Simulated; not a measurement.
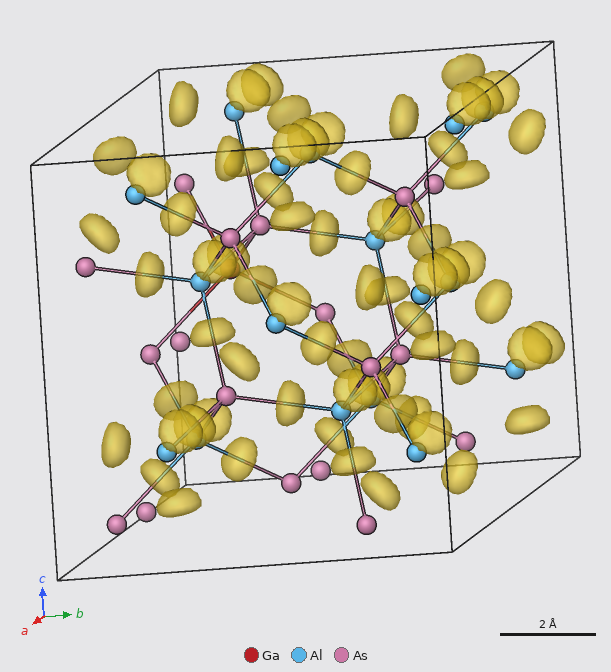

Figure 1: Al$_{17}$GaAs$_{18}$ (cell with a defect). Isosurface of the electron localisation function at 0.85 (yellow), seen slightly off an axis. Core shells and regions of very low density are left out. Sticks mark near contacts.

Level of theory: DFT PBE, scalar-relativistic, plane waves, PAW.

```
CELL_PARAMETERS angstrom
6.06248 -3.50017 6.64117
0.00000 7.00035 6.64117
-6.06248 -3.50017 6.64117
ATOMIC_POSITIONS crystal
Ga 0.22270 0.22280 0.55634
Al 0.88885 0.55556 0.55587
Al 0.55548 0.22237 0.22249
Al 0.88899 0.22233 0.88910
Al 0.22224 0.55560 0.22245
Al 0.55550 0.88898 0.55584
Al 0.88870 0.88893 0.22237
Al 0.55544 0.55569 0.88911
Al 0.22216 0.88902 0.88915
Al 0.61146 0.27779 0.61121
Al 0.27756 0.61176 0.61116
Al 0.94422 0.27773 0.27793
Al 0.27768 0.27786 0.94508
Al 0.61107 0.61126 0.27802
Al 0.94417 0.94447 0.61109
Al 0.27746 0.94446 0.27791
Al 0.94438 0.61124 0.94470
Al 0.61112 0.94447 0.94482
As 0.34774 0.34805 0.68137
As 0.01360 0.68054 0.68070
As 0.68025 0.34727 0.34729
As 0.01371 0.34725 0.01395
As 0.34706 0.68052 0.34723
As 0.68024 0.01377 0.68075
As 0.01357 0.01379 0.34723
As 0.68036 0.68045 0.01396
As 0.34704 0.01381 0.01393
As 0.73598 0.40275 0.73636
As 0.40260 0.73618 0.73626
As 0.06888 0.40309 0.40250
As 0.40275 0.40281 0.06962
As 0.73600 0.73606 0.40287
As 0.06880 0.06898 0.73653
As 0.40294 0.06901 0.40248
As 0.06920 0.73606 0.06962
As 0.73595 0.06944 0.06955
```

Where are the electrons localised?

Answer. At this value the surface marks out 68 regions between bonded Al–As atoms (shared pairs), counted in one cell of 36 atoms. Any copies at cell faces, edges or corners count once. Along the contacts the grid gives the following. Al–As (2.48 Å): the ELF peaks at about 0.95 between the atoms; a covalent bond. Ga–As (2.49 Å): the ELF peaks at about 0.80 between the atoms, as expected for a shared electron pair.

The PBE relaxation behind this (36 atoms in its input) took 52 s of wall time on 4 threads of Intel Xeon 6975P-C (Granite Rapids), with a peak memory of 3.3 GiB. Command: `dft run input.yaml --threads 4 --pin off --max-ram 10240MiB --backend cpu --events-out ev --progress --plain --runs-dir out`. The host was shared, so the time is rough. The program was a development build.
